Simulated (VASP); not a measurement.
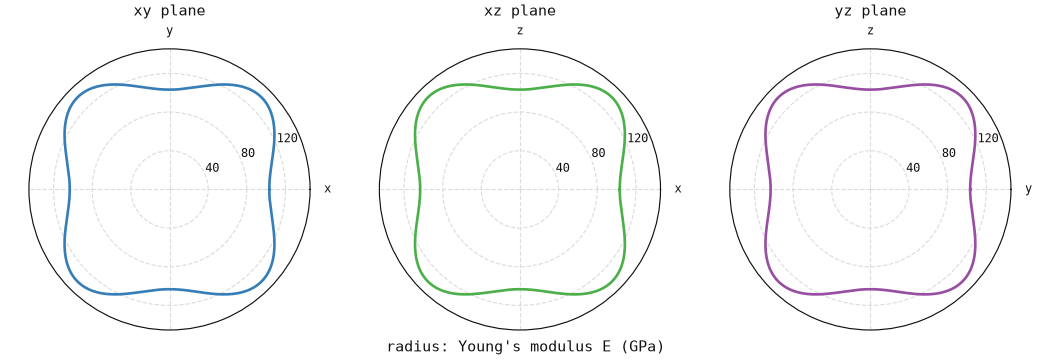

The plot gives the computed Young's modulus as a function of direction in the xy, xz and yz planes.

Calculation (VASP 6.6.1): plane-wave DFT, no spin polarisation; elastic constants in Voigt order on the axes of the given cell. Level: r2SCAN.

For which of these solids was it computed?
A. BN, P6_3mc (No. 186), 5.9 Å³/atom
B. Ge, Fd-3m (No. 227), 22.9 Å³/atom
C. BAs, F-43m (No. 216), 13.7 Å³/atom

Answer. B, Ge: E along x, y, z: 103, 103, 103 GPa. The others give: BN, E along x, y, z: 953, 953, 1060 GPa; BAs, E along x, y, z: 264, 264, 264 GPa.

Cost: 3 timed runs behind this (r2SCAN elastic-constant) took 24 to 93 min of wall time each, on 1 to 4 MPI ranks of Intel Xeon Platinum 8259CL (Skylake/Cascade Lake) or Intel Xeon Platinum 8488C (Sapphire Rapids). Shared hosts.
